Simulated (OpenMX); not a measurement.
## A series of single points on TiBr2

System: TiBr2 (P-3m1, 3 atoms in the cell).
Method: Kohn-Sham DFT of a periodic cell, PBE, OpenMX 2013 PBE set, no spin polarisation (OpenMX 3.8.5).

The 7 runs differ only in the geometry, by an even scaling of the cell at fixed fractional positions. The structure derives from an entry of the Crystallography Open Database.

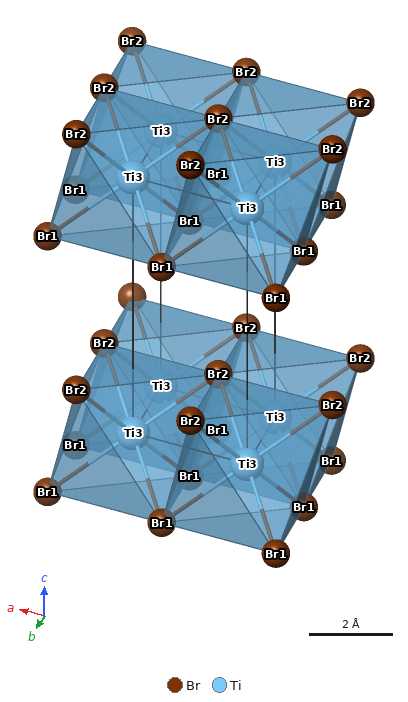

Figure 1. The structure of run 4 (polyhedral view of the cell of the calculation, seen at an oblique angle; polyhedra are completed across the faces of the cell; atoms are numbered from 1 in the order of the input). An atom can appear more than once, as a periodic image.

## Input of run 4
```
System.CurrrentDirectory             ./
System.Name                          TiBr2
DATA.PATH                            ./DFT_DATA13
level.of.stdout                      1
level.of.fileout                     0
Species.Number                       2
<Definition.of.Atomic.Species
  Br  Br7.0-s3p2d2           Br_PBE13
  Ti  Ti7.0-s3p2d2           Ti_PBE13
Definition.of.Atomic.Species>

Atoms.Number                         3
Atoms.SpeciesAndCoordinates.Unit     FRAC
<Atoms.SpeciesAndCoordinates
    1  Br    0.6666666667    0.3333333333    0.7500000000   3.500  3.500
    2  Br    0.3333333333    0.6666666667    0.2500000000   3.500  3.500
    3  Ti    0.0000000000    0.0000000000    0.0000000000   6.000  6.000
Atoms.SpeciesAndCoordinates>

Atoms.UnitVectors.Unit               Ang
<Atoms.UnitVectors
     3.6290000000    0.0000000000    0.0000000000
    -1.8145000000    3.1428061903    0.0000000000
     0.0000000000    0.0000000000    6.4920000000
Atoms.UnitVectors>

scf.XcType                           GGA-PBE
scf.SpinPolarization                 off
scf.ElectronicTemperature            580.226
scf.energycutoff                     400.0
scf.maxIter                          100
scf.EigenvalueSolver                 band
scf.Kgrid                            9 9 5
scf.Mixing.Type                      rmm-diisk
scf.Init.Mixing.Weight               0.05
scf.Min.Mixing.Weight                0.001
scf.Max.Mixing.Weight                0.3
scf.Mixing.History                   25
scf.Mixing.StartPulay                8
scf.criterion                        1.0e-8
scf.stress.tensor                    on
MD.Type                              nomd
```

Command:
```bash
openmx TiBr2.dat -nt 1 > TiBr2.std
```

Run 5 has the same physical settings and fractional positions; its lattice vectors (Å) are:
```
   3.653034    0.000000    0.000000
  -1.826517    3.163620    0.000000
   0.000000    0.000000    6.534995
```

## Results, with one run withheld

| run | volume per atom (Å³) | free energy per atom, from the lowest run given (meV) |
| --- | --- | --- |
| 1 | 23.200 | 13.21 |
| 2 | 23.694 | 4.87 |
| 3 | 24.187 | 0.61 |
| 4 | 24.681 | 0.00 |
| 5 | 25.175 | ? |
| 6 | 25.668 | 8.30 |
| 7 | 26.162 | 16.59 |

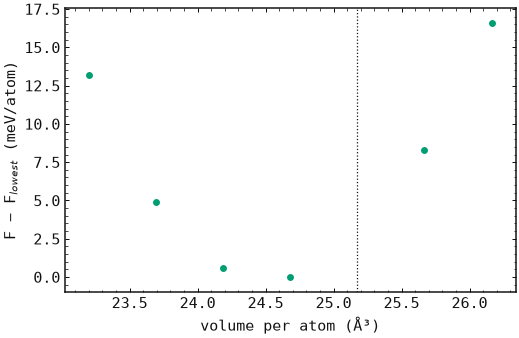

Figure 2. Free energy per atom of the runs given; the dotted line marks run 5.

Fit the runs given and predict run 5.

A cubic polynomial in V^(−2/3) (the Birch–Murnaghan form), fitted to the 6 runs given, misses them by under 0.01 meV per atom. With x = V^(−2/3) − 0.11835 Å⁻², it reads F = −0.16799 − 179.17 x + 6.7156e+05 x² + 8.6489e+05 x³ (meV per atom). At run 5 it gives 2.68 meV per atom, and the run itself gives 2.69. The fit has its minimum at 24.520 Å³ per atom, where V d²F/dV² gives 54.8 GPa. Cell shape and fractional positions are held, so this is the stiffness under even scaling; the relaxed bulk modulus wasn't computed and can be far lower in a crystal of layers, chains or molecules like this one.

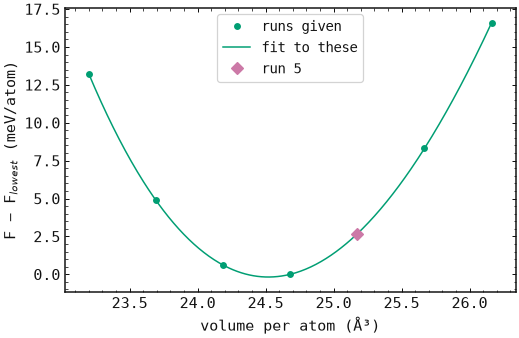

Figure 3. The fit and the withheld run.

## Some lines of the output (run 5)
```
[...]
  Cell_Volume =    509.659071078742 (Bohr^3)
        Total energy (Hartree) at MD = 1
   kloop=0
   kloop=1
   kloop=202
```

Notes: With a small basis of atomic orbitals these values can differ much from converged plane-wave results.

Run times: 7 timed runs behind this (PBE single point; inputs of 3 atoms) needed 91 s to 1.8 min of wall time each (median 1.7 min), on one thread of Arm Neoverse V1. The hosts were shared with other jobs, which can slow a run.
